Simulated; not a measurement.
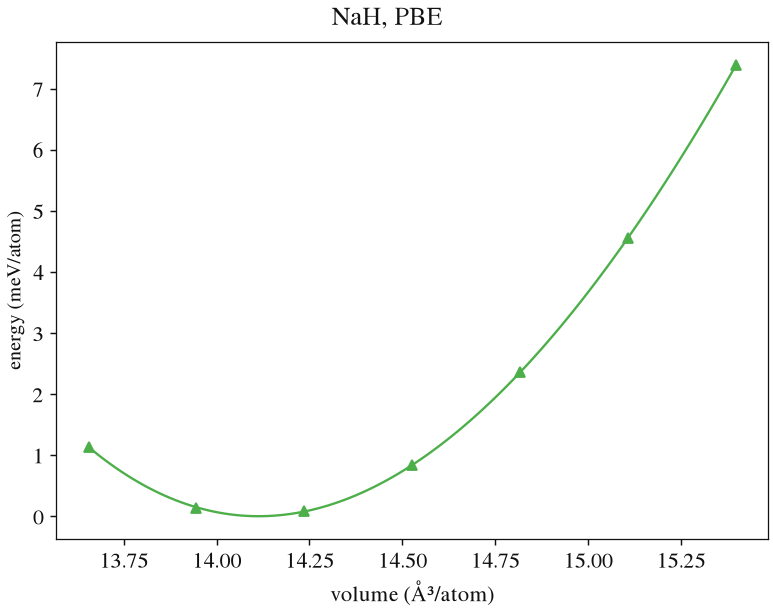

The plot gives the computed energy against volume for NaH, space group Fm-3m (No. 225).

Starting cell:
```xyz
2
Lattice="0.0000 2.4400 2.4400 2.4400 0.0000 2.4400 2.4400 2.4400 0.0000" Properties=species:S:1:pos:R:3 pbc="T T T"
Na    0.0000    0.0000    0.0000
H     2.4400    2.4400    2.4400
```

Method: all-electron LAPW DFT, no spin polarisation; energies at scaled volumes of the given cell, shape and fractions fixed, counted from the fit's minimum, third-order Birch-Murnaghan fit. Level: PBE.

| setting | value |
| --- | --- |
| k mesh | 9×9×9 |
| occupations | Fermi–Dirac |
| smearing width | 0.05 eV |
| potentials | all electron LAPW, scalar relativistic |
| program settings | basis error eV/atom 0.0005 |

This calculation gives: equilibrium volume 14.11 Å³/atom and bulk modulus 23.2 GPa.

Now Na is replaced by Cs on all its sites, which gives CsH in the same structure. The second calculation uses k mesh 7×7×7. What happens?

The equilibrium volume rises from 14.11 to 33.31 Å³/atom (+136 %) and the bulk modulus falls from 23.2 to 9.1 GPa (−61 %).

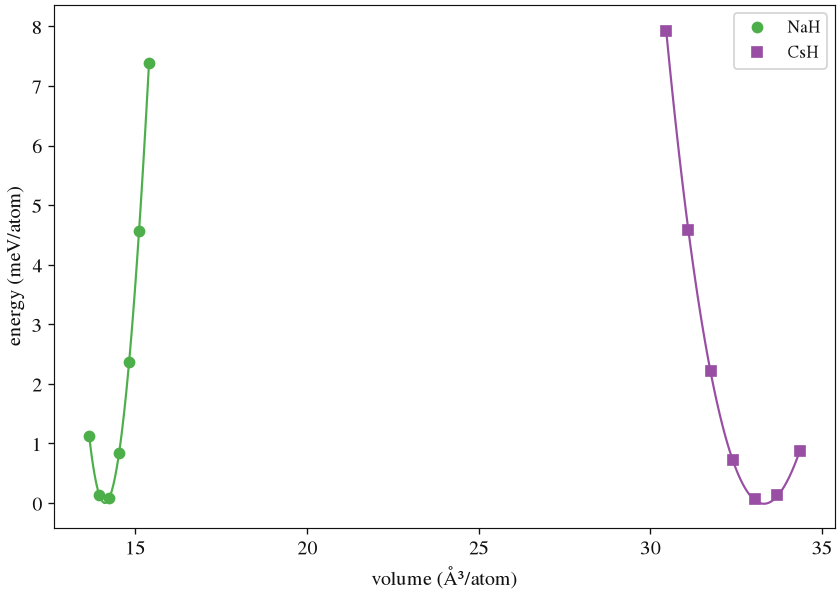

The two results together.

V0 and the bulk modulus come from third-order Birch–Murnaghan fits.

Run times: of two timed runs behind this (PBE equation of state; inputs of 2 atoms), the shorter took 17 s of wall time and the longer 21 s, on one thread of Intel Xeon Platinum 8259CL (Skylake/Cascade Lake) or Intel Xeon Platinum 8488C (Sapphire Rapids). The hosts were shared, so the times are rough. The program was a development build.
